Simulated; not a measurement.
Cell and atoms:

```xyz
15
Lattice="3.2721 0.0000 0.0000 0.0000 6.8316 0.0000 0.0000 0.0000 27.6963" Properties=species:S:1:pos:R:3 pbc="T T T"
Se    1.6360    0.7163    6.8148
Mo    0.0000    6.3233    8.1279
Se    0.0000    4.1399    9.1918
Se    0.0000    0.5939   10.2193
Mo    1.6360    5.4796   10.6174
Se    1.6360    3.3569   11.9563
Se    1.6360    6.5377   12.9132
Mo    0.0000    4.6769   13.3410
Se    0.0000    2.5501   14.6832
Se    0.0000    5.7304   15.6254
Mo    1.6360    3.8717   16.0612
Se    1.6360    1.6940   17.4316
Se    1.6360    4.9500   18.3978
Mo    0.0000    3.0897   18.6906
Se    0.0000    2.4105   20.8815
```

Summarise the structure in words.

Composition: MoSe₂. The cell holds 15 atoms (5 Mo, 10 Se), Z = 5. Coordination numbers (contacts within bonding distance): Mo 4 to 6 (mean 5.4) and Se 1 to 3 (mean 2.7). Some metal-metal contacts may not be counted. The bonds build MoSe2 chains along [100].

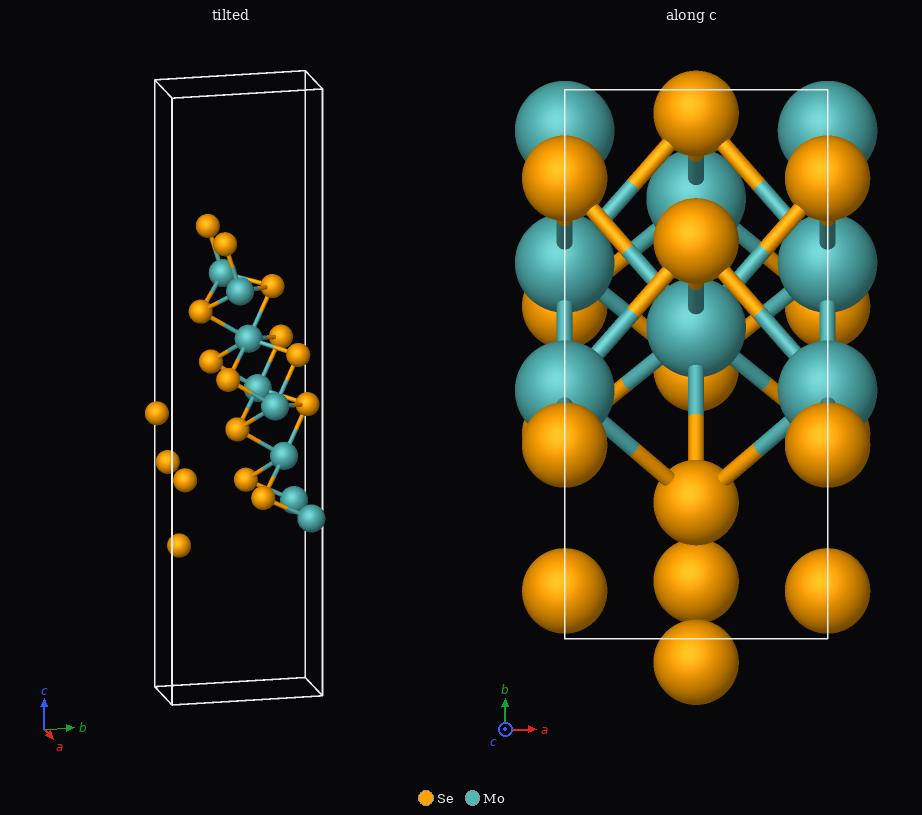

An orthographic ball-and-stick view of the structure, slightly off an axis and along the c axis. Atoms at the boundary of the simulation cell (the box) are drawn once for each face, edge or corner they touch.

The cell started as a structure based on an entry of the Crystallography Open Database, from which, or from its relaxed cell, a slab was cut. The atoms were relaxed in a fixed cell with the program, DFT PBEsol, scalar-relativistic, plane waves, PAW.

The PBEsol relaxation behind this (15 atoms in its input) needed 13 min of wall time on 4 threads of Intel Xeon Platinum 8375C (Ice Lake), with a peak memory of 2.5 GiB. The command was `dft run input.yaml --threads 4 --pin off --max-ram 10240MiB --backend cpu --events-out ev --progress --plain --runs-dir out`. The host was shared, and the program was a development build.
